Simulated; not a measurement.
**Cs2AgF4 (I4/mmm): equation of state with a fit**

Aim: an equation of state with a fit, for Cs2AgF4 (I4/mmm), run from a script.

Program: an electronic-structure code, driven from Python. Level of theory: DFT LDA, plane waves, PAW. These are calculated values, not measurements.

**1. The system**

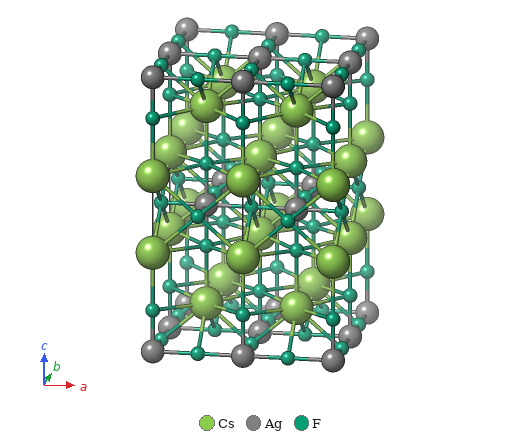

The starting structure, viewed slightly off an axis; caesium green, silver grey, fluorine teal. 2×2×1 cells are drawn. The cell is the conventional one. Atoms on cell faces are repeated.

No structure file is read: the coordinates are typed or built in the script.

**2. Script**

The input, eos.py:

```python
'''Bulk modulus of Cs2AgF4 from an E(V) curve.'''

import dft as az
from ase.eos import EquationOfState
from ase.units import GPa
import numpy as np

VECTORS = np.array([
    [-2.2905, 2.2905, 7.096],
    [2.2905, -2.2905, 7.096],
    [2.2905, 2.2905, -7.096],
])
SITES = [
    ('Cs', [0.36, 0.36, 0.0]),
    ('Cs', [0.64, 0.64, 0.0]),
    ('Ag', [0.0, 0.0, 0.0]),
    ('F', [0.15, 0.15, 0.0]),
    ('F', [0.85, 0.85, 0.0]),
    ('F', [0.5, 0.0, 0.5]),
    ('F', [0.0, 0.5, 0.5]),
]


def build(cell):
    crystal = az.Crystal(lattice=az.Lattice.of(cell))
    for symbol, position in SITES:
        crystal = crystal.atom(symbol, position)
    return crystal

# uniform scaling of the cell
volumes, energies, pressures = [], [], []
for scale in np.linspace(0.88, 1.12, 7):
    cell = VECTORS * scale ** (1 / 3)
    calc = (
        build(cell).calculation()
        .basis(450)
        .occupations(az.OccupationsMethod.FERMI_DIRAC, width=0.15)
        .functional('lda')
        .kpoints(8, 8, 8)
        .stress()
    )
    rep = calc.run().report
    volumes.append(abs(np.linalg.det(cell)) / len(SITES))
    energies.append(rep['free_energy_ev'] / len(SITES))
    pressures.append(np.trace(rep['stress_gpa']) / 3)
    print(f'V = {volumes[-1]:8.4f} A^3/atom  F = {energies[-1]:.5f} eV/atom  P = {pressures[-1]:8.3f} GPa')

eos = EquationOfState(volumes, energies, eos='murnaghan')
v0, e0, bulk = eos.fit()
print(f'V0 = {v0:.4f} A^3/atom, E0 = {e0:.5f} eV/atom, B = {bulk / GPa:.1f} GPa')
```

**3. The calls as engine input**

The engine receives this input (first run):

```yaml
crystal:
  lattice:
    - [-2.194949436520462, 2.194949436520462, 6.799983061143504]
    - [2.194949436520462, -2.194949436520462, 6.799983061143504]
    - [2.194949436520462, 2.194949436520462, -6.799983061143504]
  atoms:
    - { symbol: Cs, position: [0.36, 0.36, 0.0] }
    - { symbol: Cs, position: [0.64, 0.64, 0.0] }
    - { symbol: Ag, position: [0.0, 0.0, 0.0] }
    - { symbol: F, position: [0.15, 0.15, 0.0] }
    - { symbol: F, position: [0.85, 0.85, 0.0] }
    - { symbol: F, position: [0.5, 0.0, 0.5] }
    - { symbol: F, position: [0.0, 0.5, 0.5] }
basis:
  ecutwfc: 450.0
kpoints:
  mp_grid:
    grid: [8, 8, 8]
hamiltonian:
  xc: lda
scf:
  occupations:
    method: fermi_dirac
    width: 0.15
output:
  stress: true
```

**4. Running it**

Started as:

```console
$ python eos.py
```

The program printed:

```text
V =  18.7206 A^3/atom  F = -3092.38324 eV/atom  P =    2.267 GPa
V =  19.5715 A^3/atom  F = -3092.38766 eV/atom  P =   -0.481 GPa
V =  20.4224 A^3/atom  F = -3092.37930 eV/atom  P =   -2.572 GPa
V =  21.2734 A^3/atom  F = -3092.36124 eV/atom  P =   -4.156 GPa
V =  22.1243 A^3/atom  F = -3092.33586 eV/atom  P =   -5.346 GPa
V =  22.9752 A^3/atom  F = -3092.30499 eV/atom  P =   -6.230 GPa
V =  23.8262 A^3/atom  F = -3092.27011 eV/atom  P =   -6.874 GPa
V0 = 19.4025 A^3/atom, E0 = -3092.38799 eV/atom, B = 58.7 GPa
```

It took 3.5 min on 1 thread of Arm Neoverse V1, shared host; peak memory 0.67 GiB.

**5. Inputs of later runs**

The engine's inputs for some of the other runs:

Run 3, against run 1:

```diff
@@ -3,3 +3,3 @@
-    - [-2.194949436520462, 2.194949436520462, 6.799983061143504]
-    - [2.194949436520462, -2.194949436520462, 6.799983061143504]
-    - [2.194949436520462, 2.194949436520462, -6.799983061143504]
+    - [-2.259543502501577, 2.259543502501577, 7.000096351779606]
+    - [2.259543502501577, -2.259543502501577, 7.000096351779606]
+    - [2.259543502501577, 2.259543502501577, -7.000096351779606]
```

Run 4, against run 1:

```diff
@@ -3,3 +3,3 @@
-    - [-2.194949436520462, 2.194949436520462, 6.799983061143504]
-    - [2.194949436520462, -2.194949436520462, 6.799983061143504]
-    - [2.194949436520462, 2.194949436520462, -6.799983061143504]
+    - [-2.2905, 2.2905, 7.096]
+    - [2.2905, -2.2905, 7.096]
+    - [2.2905, 2.2905, -7.096]
```

Run 6, against run 1:

```diff
@@ -3,3 +3,3 @@
-    - [-2.194949436520462, 2.194949436520462, 6.799983061143504]
-    - [2.194949436520462, -2.194949436520462, 6.799983061143504]
-    - [2.194949436520462, 2.194949436520462, -6.799983061143504]
+    - [-2.350019943517785, 2.350019943517785, 7.2803935905707045]
+    - [2.350019943517785, -2.350019943517785, 7.2803935905707045]
+    - [2.350019943517785, 2.350019943517785, -7.2803935905707045]
```

**6. Run by run**

The 7 runs, in the order started:

```
run  volume (Å³/atom)  energy from run 2 (meV/atom)  pressure (GPa)  SCF cycles  CPU time (s)
  1            18.721                          4.41            2.27          10            25
  2            19.571                          0.00           -0.48          10            27
  3            20.422                          8.35           -2.57          10            30
  4            21.273                         26.41           -4.16          10            32
  5            22.124                         51.80           -5.35          10            27
  6            22.975                         82.66           -6.23          10            29
  7            23.826                        117.55           -6.87          10            30
```

Energies are free energies F = E - TS of the smeared occupations. 

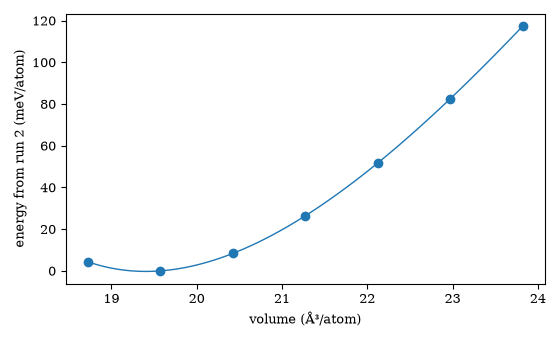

Energy against volume; the line is a third-order Birch-Murnaghan fit.

**7. Results**

| quantity | value |
| --- | --- |
| runs compared | 7 |
| range of energy | 117.55 meV/atom |
| lowest point, volume (Å³/atom) | 19.571 |
| equilibrium volume (fit) | 19.40 Å³/atom |
| bulk modulus (fit) | 58 GPa |

What this shows: A third-order Birch-Murnaghan fit through the 7 points (the script's own form differs a little) has its minimum at 19.40 Å³ an atom, 8.8 % below the typed cell, with a bulk modulus of 58 GPa and dB/dP = 5.3. From that minimum the energy rises by 4.7 meV an atom on the compressed side and 117.8 meV on the expanded side. The window is off centre, so dB/dP is rough. Caveats:
- The cell holds an odd number of electrons and is run without spin, so a magnetic state may lie lower.
- Shape and fractional positions are held along the curve, so the bulk modulus is an upper value where they are free to relax.
- A Fermi-Dirac width this large means warm electrons, whose thermal share enters the free energy.
- Pressure is positive in compression.
